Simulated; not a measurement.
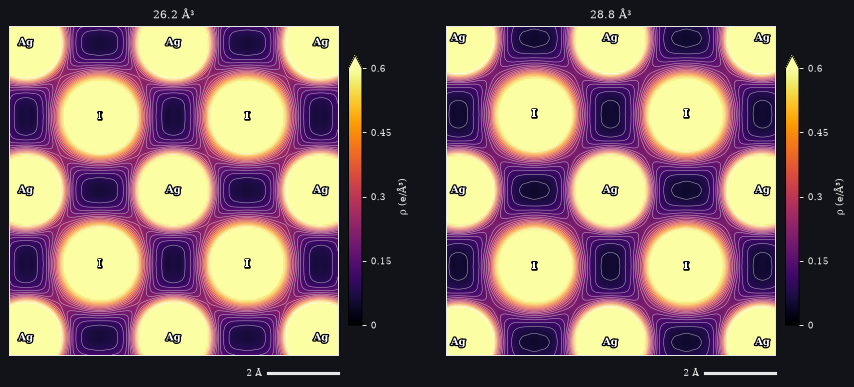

AgI. The valence electron density of cells scaled evenly to different volumes (given per atom above each panel), on the (101) plane of each (indices in the axes of the cell below), at one length scale and on one colour scale.

These are results of an electronic-structure code, DFT, PBEsol, PAW with the program's default frozen-core files, scalar-relativistic, not measurements.

The largest cell:

```
CELL_PARAMETERS angstrom
0.00000 3.06354 3.06354
3.06354 0.00000 3.06354
3.06354 3.06354 0.00000
ATOMIC_POSITIONS crystal
Ag 0.00000 0.00000 0.00000
I 0.50000 0.50000 0.50000
```

| volume (Å³/atom) | Ag–I contact in the plane (Å) | ρ at its midpoint (e/Å³) | pressure (GPa) | 
| --- | --- | --- | --- |
| 26.25 | 2.972 | 0.250 | 1.0 | 
| 27.91 | 3.034 | ? | ? | 
| 28.75 | 3.064 | 0.214 | −2.7 | 

**What values belong in the row with question marks?**

Over the known rows ln ρ falls by 1.69 per Å of Ag–I distance (the line through the two), which gives 0.225 e/Å³ at 3.034 Å; the calculation gives 0.226 e/Å³. For the pressure, a straight line in volume between the neighbouring rows gives −1.5 GPa; the calculation gives −1.7.

Run times: 3 timed runs behind this (inputs of 2 atoms) needed 3.7 to 11 s of wall time each, on one thread of Arm Neoverse V2. Launch command: `dft run input.yaml --threads 1 --pin off --max-ram 3072MiB --backend cpu --events-out ev --progress --plain --runs-dir out`. The hosts were shared with other jobs. The program was a development build.
